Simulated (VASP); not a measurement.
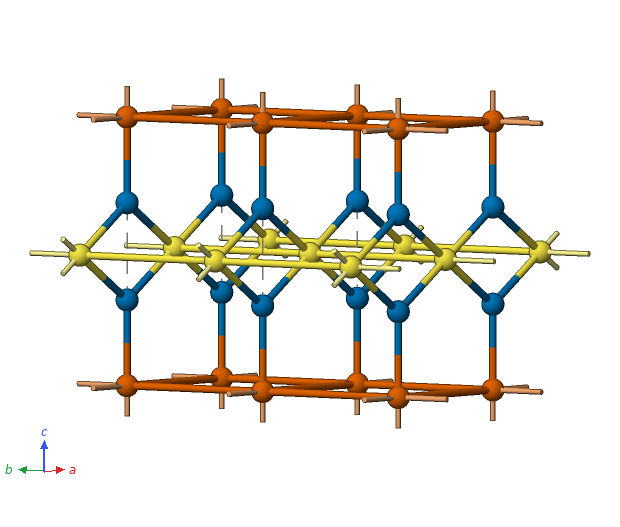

A cut-out of a periodic net derived from a crystal structure. Nodes are coloured by topological kind. Edges to nodes outside the piece are drawn as stubs.

Describe the net.

A trinodal (3,6,6)-connected, three-periodic net.

Give point symbol and coordination sequence of each kind of node.

3-connected node: 4·5², sequence 3, 14, 35, 64, 105; 6-connected node: 4²·5²·6⁸·7²·8, sequence 6, 16, 34, 62, 102; 6-connected node: 4⁴·5⁴·6⁶·8, sequence 6, 20, 46, 82, 126.

Where the net comes from. Ta₂O₅ (space group Pmmm, No. 47). Coordinates: an entry of the Crystallography Open Database, as set up for an electronic-structure calculation. Bonds are taken as O–Ta below 2.4 Å; no other contact counts. The graph is simplified in the usual way: terminal and isolated atoms are pruned, two-connected atoms become edges. O(2q) is a 3-connected node; Ta(1d) is a 6-connected node; Ta(1a) is a 6-connected node, in the ratio 2:1:1. O(1b), O(1e) and O(1h) become part of the edges.

The PBE single point behind this (7 atoms in its input) took 2 min of wall time on one MPI rank of Intel Xeon Platinum 8488C (Sapphire Rapids). Launch command: `mpirun -np 1 vasp_std > vasp.out`. The host was shared with other jobs, which can slow a run.
